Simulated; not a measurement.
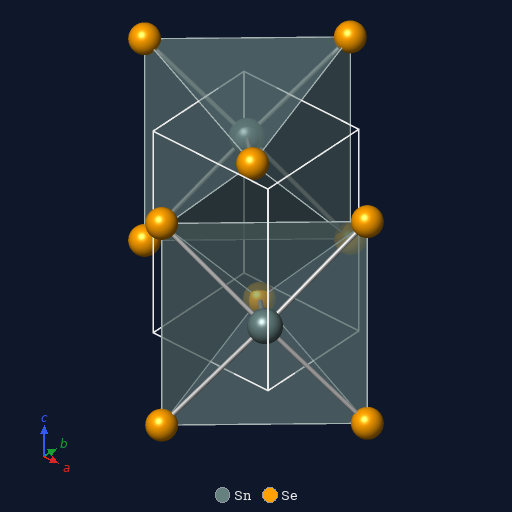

System: SnSe, space group Cmcm (No. 63). The picture shows the cell.

The given structure:
```yaml
crystal:
  lattice:
    - [2.15500, -5.85250, 0.00000]
    - [2.15500, 5.85250, 0.00000]
    - [0.00000, 0.00000, 4.31800]
  atoms:
    - { symbol: Sn, position: [0.88000, 0.12000, 0.25000] }
    - { symbol: Sn, position: [0.12000, 0.88000, 0.75000] }
    - { symbol: Se, position: [0.64400, 0.35600, 0.25000] }
    - { symbol: Se, position: [0.35600, 0.64400, 0.75000] }
```

How it was computed, with an electronic-structure code: deformation of a crystal at fixed volume, lengths along the axis scaled against those across it, fractional coordinates fixed, by plane-wave density functional theory with PAW datasets, free energies less that of the undisturbed cell, pressure positive in compression; scalar-relativistic. Level: PBE with D3(BJ), no spin polarisation.

wave cutoff 420 eV; k mesh 8×8×8; occupations Gaussian; smearing width 0.05 eV; k shift (0, 0, 0) (mesh steps); start as given; path axial; axis direction (0, 0, 1) (Cartesian unit vector).

Describe the result: the energy change and pressure against relative axial ratio. The relative axial ratio takes the values 0.85, 0.92, 1.00, 1.10, 1.20.

The energy change is 63 meV/atom at relative axial ratio 0.85 and 104 meV/atom at 1.20; the lowest computed point is at relative axial ratio 1.00 (0 meV/atom). The pressure rises from −3.001 GPa at relative axial ratio 0.85 to −0.812 GPa at 1.20.

| axial ratio relative to the start | energy change (meV/atom) | pressure (GPa) |
| --- | --- | --- |
| 0.85 | 63 | −3.001 |
| 0.92 | 16 | −2.820 |
| 1.00 | 0 | −2.643 |
| 1.10 | 32 | −2.052 |
| 1.20 | 104 | −0.812 |

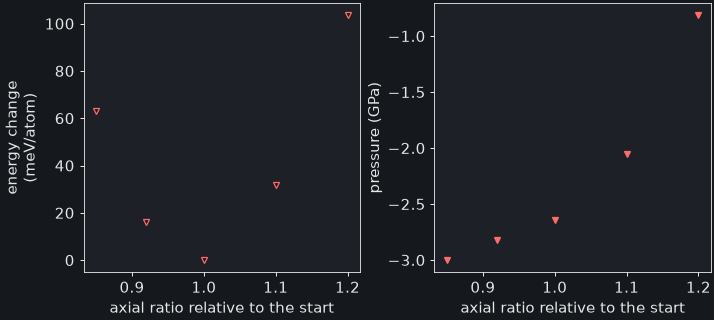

Note: gap closes along the scan on a mesh chosen for the insulator; reference crystal is not relaxed; the atomic fractions, and in a volume scan the shape, are frozen while scaling, which makes layered, chain and framework solids too stiff.

Time and hardware: 5 of the runs behind this (PBE+D3(BJ) single point; inputs of 4 atoms) took 16 s of wall time each, on one thread (processor not recorded). Launch command: `dft run input.yaml --threads 1 --pin off --max-ram 1228MiB --backend cpu --events-out ev --progress --plain --runs-dir out`. The program was a development build.
